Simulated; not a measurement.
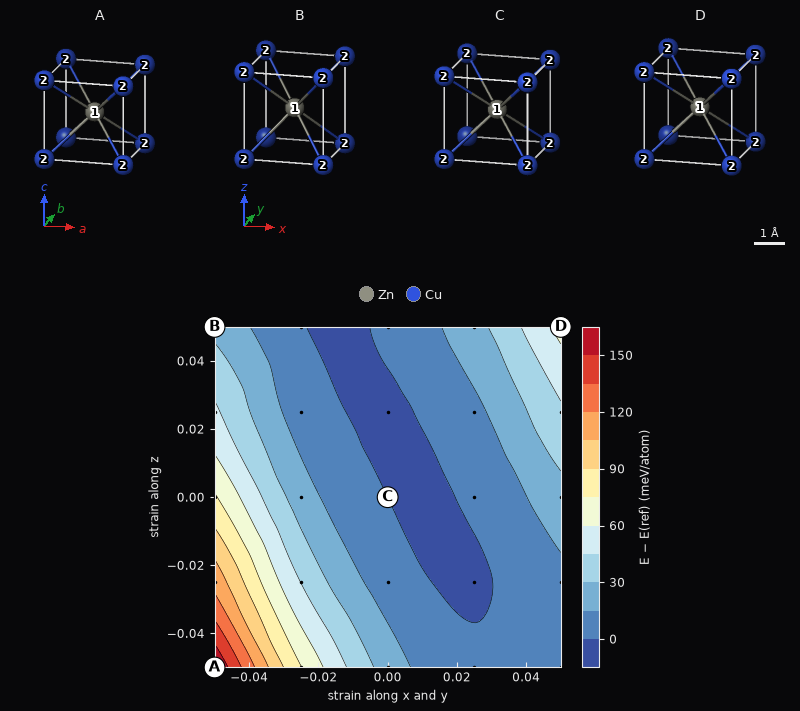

Energy scan for solid ZnCu (Pm-3m), in which the cell is strained equally along x and y and separately along z, with the atoms kept at their fractional coordinates. x, y and z are the Cartesian axes of the input. The map is interpolated between the computed points (dots). The lettered frames are marked on it. A ball-and-stick model of the cell of the calculation, seen slightly off an axis.

The calculation used DFT PBE, scalar-relativistic, plane waves, PAW. (plane-wave cutoff 420 eV; k-point mesh 16 × 16 × 16; occupations gaussian; smearing width 0.15 eV; no spin polarisation). Energies (free energies at the smearing named) are counted from the cell as listed in its source, which wasn't relaxed.

Question: What does the map show?

Answer: In pairs of (strain along x and y; strain along z): the lowest computed point lies at (0.000, 0.025) (−1.6 meV/atom), the highest at (−0.050, −0.050) (164.4 meV/atom). The valley is tilted: raising the in-plane strain is made harder by raising the strain along z. Over the ranges scanned the energy rises more along the first axis, the in-plane strain. The pressure runs from −10.6 GPa at (0.050, 0.050) to 30.6 GPa at (−0.050, −0.050). The frames lie at A (−0.050, −0.050): 164.4 meV/atom, B (−0.050, 0.050): 25.9 meV/atom, C (0.000, 0.000): 0.0 meV/atom, D (0.050, 0.050): 64.5 meV/atom.

The computed points:

Rows: strain along x and y; columns: strain along z; values in meV/atom.

```csv
,−0.050,−0.025,0.000,0.025,0.050
−0.050,164.4,115.2,76.7,47.6,25.9
−0.025,75.5,44.7,22.6,8.4,1.0
0.000,23.7,7.9,0.0,−1.6,2.3
0.025,2.7,−1.4,2.3,11.5,25.1
0.050,6.2,12.0,24.7,42.8,64.5
```

Timing: 25 of the runs behind this (PBE single point; inputs of 2 atoms) needed 4.5 to 18 s of wall time each (median 12 s), on one thread of Arm Neoverse V1. Launch command: `dft run input.yaml --threads 1 --pin off --max-ram 2560MiB --backend cpu --events-out ev --progress --plain --runs-dir out`. The hosts were shared with other jobs. The program was a development build.
